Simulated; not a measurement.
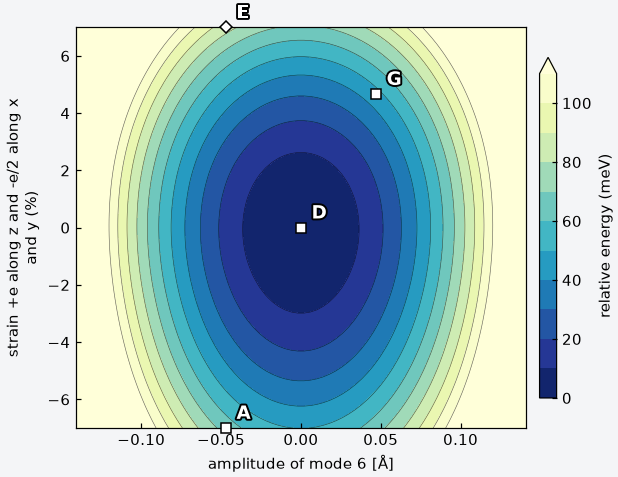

TiAl (P4/mmm, No. 123; 2 atoms in the cell). 
- The energy is mapped over a normal mode and a strain (zone-centre modes of the 2-atom cell of this scan) (x along [1 0 0], y along [0 1 0], z along [0 0 1] of the conventional cell).
- The first coordinate is: amplitude of mode 6 (311 cm⁻¹), largest displacement in the unstrained cell; the second: strain +e along z and -e/2 along x and y.
- Nothing is relaxed (the pattern is fixed in fractional coordinates).
- Grid: 7 × 7 points; 28 points were computed and 21 follow by symmetry.
- Points are written as (first, second).
- Energies: meV per cell, counted from the lowest grid point.
- Level of theory: DFT PBEsol, scalar-relativistic, plane waves, PAW. Settings: cutoff 520 eV, k-mesh 16×16×12 in the order of the run's cell vectors, gaussian smearing 0.15 eV, no spin polarisation.

The picture shows filled contours, one colour for all values above the top of the scale, lettered points. Between grid points the surface is interpolated.

Q: Is A the lowest point of the computed grid?

A: No. A lies 66 meV above the lowest grid point, which is at (0.000 Å, 0.00 %).

Q: What kind of point is each of D, G: minimum, saddle, maximum or slope?

A: D: minimum; G: on a slope. (In these two coordinates alone; a stationary point may lie a little off the grid point.)

Q: Rank the lettered points by energy, lowest first.

A: D (0 meV), G (47 meV), A (66 meV), E (84 meV).

PAW datasets: the set soft_1.

The run behind this (2 atoms in its input) took 12 min (wall time) on one thread of Arm Neoverse N1. Launch command: `dft run input.yaml --threads 1 --pin off --max-ram 2048MiB --backend cpu --events-out ev --progress --plain --runs-dir out`. The host was shared, and the program was a development build.
